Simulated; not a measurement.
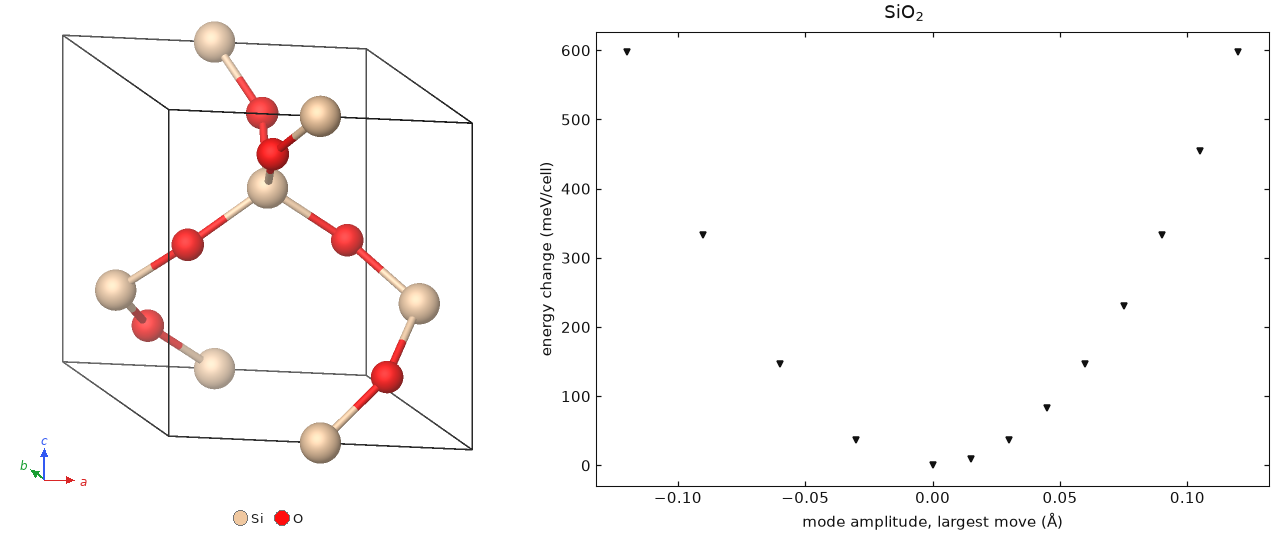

The picture above shows the energy change against mode amplitude for SiO₂, space group P6_422 (No. 181). The cell is drawn beside the plot.

Structure:
```xyz
9
Lattice="5.0387 0.0000 0.0000 -2.5193 4.3636 0.0000 0.0000 0.0000 5.5249" Properties=species:S:1:pos:R:3 pbc="T T T"
Si   -1.2597    2.1818    1.8416
Si    1.2597    2.1818    3.6832
Si    2.5193    0.0000    0.0000
O     0.9488    3.4569    4.6040
O     2.5193    2.5501    2.7624
O     3.4681    0.9068    0.9208
O     1.5706    0.9068    4.6040
O     0.0000    1.8136    2.7624
O    -0.9488    3.4569    0.9208
```

Displacement pattern for amplitude 1 (x, y, z for each atom, in the order of the cell):
```json
{"atom": "Si1", "x": "0.00", "y": "0.00", "z": "0.70"}
{"atom": "Si2", "x": "0.00", "y": "0.00", "z": "0.70"}
{"atom": "Si3", "x": "0.00", "y": "0.00", "z": "0.70"}
{"atom": "O4", "x": "-0.40", "y": "0.69", "z": "-0.61"}
{"atom": "O5", "x": "-0.79", "y": "0.00", "z": "-0.61"}
{"atom": "O6", "x": "0.40", "y": "0.69", "z": "-0.61"}
{"atom": "O7", "x": "0.40", "y": "-0.69", "z": "-0.61"}
{"atom": "O8", "x": "0.79", "y": "0.00", "z": "-0.61"}
{"atom": "O9", "x": "-0.40", "y": "-0.69", "z": "-0.61"}
```

Calculation: a normal mode of the cell frozen into a crystal at growing amplitude, by plane-wave density functional theory with PAW datasets, free energies less that of the undisturbed cell, pressure positive in compression; scalar-relativistic. Level: LDA, no spin polarisation.

wave cutoff 420 eV; k mesh 6×6×4; occupations Gaussian; smearing width 0.05 eV; k shift (0, 0, 0) (mesh steps); start relaxed.

The points at mode amplitude −0.09, −0.03, 0.06 and 0.12 follow from computed ones by symmetry.

From this curve and the settings, what does the calculation give for the force along the mode, pressure and gap on the k mesh at the same points?

The force along the mode falls from 10.1 eV/Å at mode amplitude −0.120 Å to −10.1 eV/Å at 0.120 Å, and changes sign near 0.000 Å. The pressure goes from −1.368 GPa at mode amplitude −0.120 Å to −1.368 GPa at 0.120 Å, not monotonically, with a high of −0.004 GPa at 0.000 Å. The gap on the k mesh stays open and runs from 5.167 eV at mode amplitude −0.120 Å to 5.167 eV at 0.120 Å, with its largest value, 5.498 eV, at 0.000 Å.

| mode amplitude, largest move (Å) | force along the mode (eV/Å) | pressure (GPa) | gap on the k mesh (eV) |
| --- | --- | --- | --- |
| −0.120 | 10.1 | −1.368 | 5.167 |
| −0.090 | 7.5 | −0.789 | 5.310 |
| −0.060 | 4.9 | −0.359 | 5.414 |
| −0.030 | 2.4 | −0.094 | 5.477 |
| 0.000 | 0.0 | −0.004 | 5.498 |
| 0.015 | −1.2 | −0.026 | 5.492 |
| 0.030 | −2.4 | −0.094 | 5.477 |
| 0.045 | −3.7 | −0.205 | 5.451 |
| 0.060 | −4.9 | −0.359 | 5.414 |
| 0.075 | −6.2 | −0.554 | 5.367 |
| 0.090 | −7.5 | −0.789 | 5.310 |
| 0.105 | −8.8 | −1.062 | 5.243 |
| 0.120 | −10.1 | −1.368 | 5.167 |

Timing: 9 of the runs behind this (LDA single point; inputs of 9 atoms) took 11 to 21 s of wall time each (median 14 s), on 2 threads of AMD EPYC (Zen 3). Launch command: `dft run input.yaml --threads 2 --pin off --max-ram 5120MiB --backend cpu --events-out ev --progress --plain --runs-dir out`. The hosts were shared with other jobs. The program was a development build.
